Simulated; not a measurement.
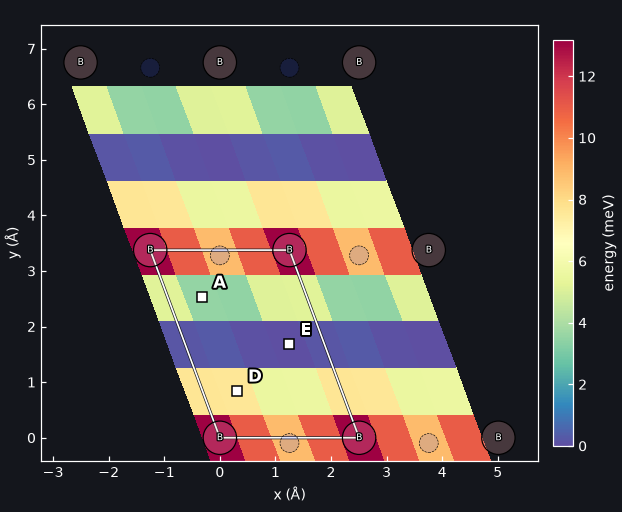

CO on a BN(101) slab cut from the R3m phase, its upper half relaxed before the scan (12 atoms of substrate and one adsorbate in a 2 × 1 cell). CO (O end down) is moved over the surface cell at a fixed height above a rigid substrate; the origin of the map has the adsorbate above B11; the height is held at 3.40 Å. Places are given modulo a cell vector. The map is drawn in real space over the plane of the surface. The grid has 4 × 4 points. Places are given in fractions of the 1 × 1 surface cell. All energies are given in meV relative to the lowest grid point. At a fixed height the lowest place need not be the adsorption site. Theory: DFT PBE+D3(BJ), scalar-relativistic, plane waves, PAW. Settings: cutoff 420 eV, k-mesh 6×8×1, gaussian smearing 0.05 eV, no spin polarisation.

Drawn: one coloured cell a grid point, labelled circles for the atoms of the top layer and small ones for the second layer, the outline of one cell of the 2 × 2 shown, lettered points.

Q: Rank the lettered points by energy, lowest first.

A: E (0.0 meV), A (3.5 meV), D (7.6 meV).

PAW datasets: the set soft_1.

Time and hardware: the run behind this (14 atoms in its input) needed 20 min of wall time on one thread of Intel Xeon Platinum 8488C (Sapphire Rapids). Launch command: `dft run input.yaml --threads 1 --pin off --max-ram 3072MiB --backend cpu --events-out ev --progress --plain --runs-dir out`. The host was shared with other jobs. The program was a development build.
